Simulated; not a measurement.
# CdH2O2 (P-3m1): reference runs

Aim: a first look at CdH2O2 with PBE, on the cell as given and on a disturbed one.

All numbers are computed with an electronic-structure code; they aren't measurements. Logs are shortened: lines on timing, memory, paths and dates and some standing lists are left out, and cuts for length are marked.

## (1) The crystal as given

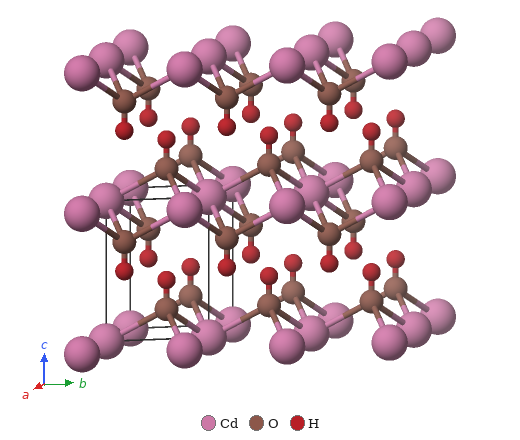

The structure, seen slightly off an axis (cadmium pink, oxygen brown, hydrogen red).

The cell comes from a database or a generator and needn't be the stable form of this composition.

## (2) Single point, PBE

input.yaml

```yaml
crystal:
  lattice:
    - [3.5155259648, 0.0, 0.0]
    - [-1.7577629824, 3.0445347932, 0.0]
    - [0.0, 0.0, 4.64297929]
  atoms:
    - { symbol: Cd, position: [0.0, 0.0, 0.0] }
    - { symbol: O, position: [0.3333333333, 0.6666666667, 0.240628] }
    - { symbol: O, position: [0.6666666667, 0.3333333333, 0.759372] }
    - { symbol: H, position: [0.3333333333, 0.6666666667, 0.44903928] }
    - { symbol: H, position: [0.6666666667, 0.3333333333, 0.55096072] }
hamiltonian:
  xc: pbe
  pseudopotentials: { kind: paw }
kpoints:
  mp_grid: { grid: [9, 9, 6] }
scf:
  occupations: { method: fermi_dirac, width: 0.05 }
output:
  forces: true
  stress: true
  eigenvalues: true
```

Potentials or basis: built-in PAW.

The run is started by

```
$ dft run input.yaml --threads 2 --pin off --max-ram 5120MiB --backend cpu --events-out ev --progress --plain --runs-dir out
```

What it wrote:

```text
Warning: RAYON_NUM_THREADS=2 ignored (pool sized by the plan → 2); use --threads N
Engine: dft, aarch64-unknown-linux-gnu
Pseudopotentials: kind: paw
Pseudopotential: Cd, paw, valence charge 20, recommended cutoff 420 eV (normal), Cd.paw
Pseudopotential: O, paw, valence charge 6, recommended cutoff 420 eV (normal), O.paw
Pseudopotential: H, paw, valence charge 1, recommended cutoff 420 eV (normal), H.paw
Functional definition: PBE
  parameter kappa = 0.804
  parameter beta = 0.06672455060314922
  exchange = pbe_x(kappa = kappa, mu = beta*pi^2/3)
  correlation = pbe_c(beta = beta)
Crystal: 5 atoms, lattice volume = 49.694 Å³
Basis set: ecut = 420 eV, 981 PW (Γ), exchange–correlation on 48×48×64 points (8 copies of the dense FFT grid, shifted against one another)
Bands: 22, of which v1, the nominal top of the filled ones, is band 17 counted from 1 (16 counted from 0)
Symmetry: 12 space group operations
Space group: P-3m1 (ITA 164), of the structure as read, at distance tolerance 3.7e-5 Å
k-points: 62 of 486
Non-local potential: Cd, projectors of the file, l = 0: 3, l = 1: 2, l = 2: 2, l = 3: 1
Non-local potential: O, projectors of the file, l = 0: 2, l = 1: 2, l = 2: 1
Non-local potential: H, projectors of the file, l = 0: 2, l = 1: 1
PAW form: soft (Blöchl's): semilocal exchange-correlation on the pseudo side does not see the compensation charge
PAW one-centre angular grid: Cd, 590 points (default); XC on 64 Gauss nodes
PAW one-centre angular grid: O, 110 points (default); XC on 64 Gauss nodes
PAW one-centre angular grid: H, 110 points (default); XC on 64 Gauss nodes
Initial density: superposition of atomic densities (neutral atoms: chi_scale 0, normalization atom), corrected by the library's trained network
Initial wavefunctions: pseudopotential atomic-orbital guess
Functional: x = pbe(κ = 0.804, μ = 0.2195149727645171), c = pbe(β = 0.06672455060314922)
SCF iter   1: F=—  HF=-9421.255204 eV  |F-HF|=—  |Δ(HF+E_count)|=         —  Δρ=1.56e-3  dr2=1.01e-3  ethr=1.77e-3  ⟨swp⟩=5.9  Hψ=5734  notcnv=0
preconditioner: auto → Resta (q_TF=auto, 2.561 Å⁻¹)  ε∞=4.2  [insulator: Δε(μ)=1.774 eV  Ē_g=15.056 eV  σ=0.050 eV  W_gap=1.00  n_scr=20 (ndim 8)  ℏωp=26.9 eV  f_vac=0.075  D(μ)=0.00/eV (n_scr^D=0)  ε∞_Penn≈4.2]
SCF iter   2: F=—  HF=-9421.255576 eV  |F-HF|=—  |Δ(HF+E_count)|=   3.73e-4  Δρ=8.02e-4  dr2=2.06e-4  ethr=2.97e-6  ⟨swp⟩=2.2  Hψ=2686  notcnv=0
SCF iter   3: F=—  HF=-9421.255373 eV  |F-HF|=—  |Δ(HF+E_count)|=   2.03e-4  Δρ=3.15e-4  dr2=6.05e-5  ethr=6.05e-7  ⟨swp⟩=2.0  Hψ=2023  notcnv=0
SCF iter   4: F=—  HF=-9421.255354 eV  |F-HF|=—  |Δ(HF+E_count)|=   1.84e-5  Δρ=8.17e-5  dr2=5.02e-6  ethr=1.78e-7  ⟨swp⟩=2.1  Hψ=1948  notcnv=0
SCF iter   5: F=—  HF=-9421.255357 eV  |F-HF|=—  |Δ(HF+E_count)|=   3.07e-6  Δρ=3.37e-5  dr2=5.93e-7  ethr=1.48e-8  ⟨swp⟩=2.3  Hψ=1974  notcnv=0
SCF iter   6: F=-9421.255358 eV  HF=-9421.255358 eV  |F-HF|=6.70e-8  |Δ(HF+E_count)|=   7.80e-7  Δρ=1.01e-5  dr2=5.17e-8  ethr=2.94e-10  ⟨swp⟩=8.0  Hψ=6206  notcnv=0
SCF 1 converged in 6 iterations: F = -9421.255358 eV  dr2 = 5.17e-8
SCF converged after 6 iterations
Free energy (F): -9421.255358 eV
Harris-Foulkes:  -9421.255358 eV  (|F-HF|=6.70e-8)
Internal energy: -9421.255358 eV  (E = F + TS)
E sigma→0 (E₀):  -9421.255358 eV
Fermi energy:    7.069254 eV
--- Per-component energies (eV) ---
  E_band       = -520.680281
  E_kinetic    = 883.808234
  E_local      = -4541.390449  (includes V_loc(G=0)·N_el)
  E_nonlocal   = 136.225397
  E_hartree    = 2024.928878
  E_xc         = -340.996126
  E_vxc        = -431.404583  (∫ρ·V_xc dr)
  E_paw        = -4403.761089  (= ΣΔE_a)
  E_vpaw       = -617.770429  (= ΣTr[D̂ρ^β])
  E_aug_tail   = 0.002399  (compensation charges beyond the density's cutoff)
  E_ewald      = -3180.072603
  E_smearing   = -0.000000  (= −TS)
  E_closure    = -0.000000  (closes the sum)
  Σ components = -9421.255358   (vs F -9421.255358, Δ=0.00e0)
--- Forces (eV/Å), atoms counted from 1 ---
  atom   1  Cd     0.00000000    -0.00000000     0.00000000
  atom   2  O      0.00000000     0.00000000    -0.24162905
  atom   3  O     -0.00000000    -0.00000000     0.24162905
  atom   4  H      0.00000000    -0.00000000     0.24569633
  atom   5  H      0.00000000     0.00000000    -0.24569633
  max |Σ_I F_I| component: 5.55e-17 eV/Å
--- Stress (GPa, compression-positive) ---
        3.355385       0.000000       0.000000
       -0.000000       3.355385      -0.000000
        0.000000      -0.000000       3.817245
  P = ⅓ Tr σ = 3.5093 GPa (35.093 kbar)
--- Band table (eV; the first three rows and the last of 62) ---
  k-point 0: bands = ["-93.5592", "-54.6947", "-54.6431", "-54.6431", "-12.4194", "-11.4187", "-1.4800", "-0.2859", "-0.2859", "0.4393", "0.4393", "1.1485", "1.8757", "5.0785", "5.0785", "5.7811", "5.7811", "7.8810", "12.4166", "16.2465", "19.0820", "19.0820"]
  k-point 1: bands = ["-93.5592", "-54.6947", "-54.6430", "-54.6430", "-12.3633", "-11.4872", "-1.3703", "-0.2821", "-0.2821", "0.4369", "0.4369", "1.1270", "1.6593", "5.0050", "5.0050", "5.8639", "5.8639", "8.2763", "12.3279", "16.0745", "19.0654", "19.0654"]
  k-point 2: bands = ["-93.5592", "-54.6947", "-54.6430", "-54.6430", "-12.2131", "-11.6624", "-1.1053", "-0.2748", "-0.2748", "0.4322", "0.4322", "1.0027", "1.2905", "4.8885", "4.8885", "5.9979", "5.9979", "9.2780", "11.7285", "16.2752", "18.6847", "19.0493"]
  k-point 61: bands = ["-93.5590", "-54.6940", "-54.6472", "-54.6472", "-11.7659", "-11.7659", "-0.5167", "-0.5167", "0.0869", "0.0869", "0.4659", "1.5646", "1.5646", "2.9883", "3.7280", "5.2104", "5.2104", "13.2790", "14.4238", "14.9618", "14.9618", "16.4584"]
```

It took 1.3 s on 2 threads of Arm Neoverse V2, shared host; peak memory 0.34 GiB.

Results:

| Quantity | Value |
| --- | --- |
| Free energy | -9421.2554 eV |
| Pressure | 3.5 GPa |
| Largest force | 0.246 eV/Å |
| Band gap on the k mesh | 1.77 eV, indirect (least direct gap 2.10 eV) |

Forces in eV/Å, atoms in the order of the input:
```
Cd   0.000  0.000  0.000
O    0.000  0.000 -0.242
O    0.000  0.000  0.242
H    0.000  0.000  0.246
H    0.000  0.000 -0.246
```

Caveat: odd divisions of the mesh miss points on the zone boundary, where band edges often lie, so the gap on the mesh can be too wide; the pressure holds a Pulay correction of +0.7 GPa for the finite cutoff. A k mesh can miss the band edges.

## (3) Single point, PBE (atoms moved at random, drawn with an rms of 0.05 Å)

input.yaml

```yaml
crystal:
  lattice:
    - [3.5155259648, 0.0, 0.0]
    - [-1.7577629824, 3.0445347932, 0.0]
    - [0.0, 0.0, 4.64297929]
  atoms:
    - { symbol: Cd, position: [0.003887, -0.005842, 0.001726] }
    - { symbol: O, position: [0.313405, 0.661985, 0.244211] }
    - { symbol: O, position: [0.665811, 0.331214, 0.763477] }
    - { symbol: H, position: [0.342071, 0.671787, 0.451864] }
    - { symbol: H, position: [0.677359, 0.329197, 0.551625] }
hamiltonian:
  xc: pbe
  pseudopotentials: { kind: paw }
kpoints:
  mp_grid: { grid: [9, 9, 6] }
scf:
  occupations: { method: fermi_dirac, width: 0.05 }
output:
  forces: true
  stress: true
  eigenvalues: true
```

Potentials or basis: built-in PAW.

The run is started by

```
$ dft run input.yaml --threads 2 --pin off --max-ram 5120MiB --backend cpu --events-out ev --progress --plain --runs-dir out
```

Wall time 9.6 s (2 threads of Arm Neoverse V2, shared host); peak memory 0.51 GiB.

Results (log left out):

```
Free energy            : -9421.2381 eV
Pressure               : 2.9 GPa
Largest force          : 0.564 eV/Å
Band gap on the k mesh : 1.71 eV, indirect (least direct gap 2.03 eV)
```

Forces on the atoms (eV/Å):
```
Cd  -0.311  0.086  0.014
O    0.284 -0.038 -0.189
O    0.095 -0.058 -0.553
H   -0.038 -0.027  0.219
H   -0.030  0.037  0.508
```

Stress tensor (GPa, compression positive):
```
 3.44 -0.36  0.58
-0.36  3.67 -0.14
 0.58 -0.14  1.55
```

Levels at points of the mesh, in eV from the valence-band top:
```tsv
k point	band 14	band 15	band 16	band 17	band 18	band 19	band 20	band 21
(0.00, 0.00, 0.00)	-1.12	-1.00	-0.42	-0.31	1.71	6.26	10.06	12.81
(0.00, 0.00, -0.50)	-1.32	-1.27	-0.12	-0.06	4.35	4.48	10.92	11.26
```

Caveat: odd divisions of the mesh miss points on the zone boundary, where band edges often lie, so the gap on the mesh can be too wide; the pressure holds a Pulay correction of +0.7 GPa for the finite cutoff.
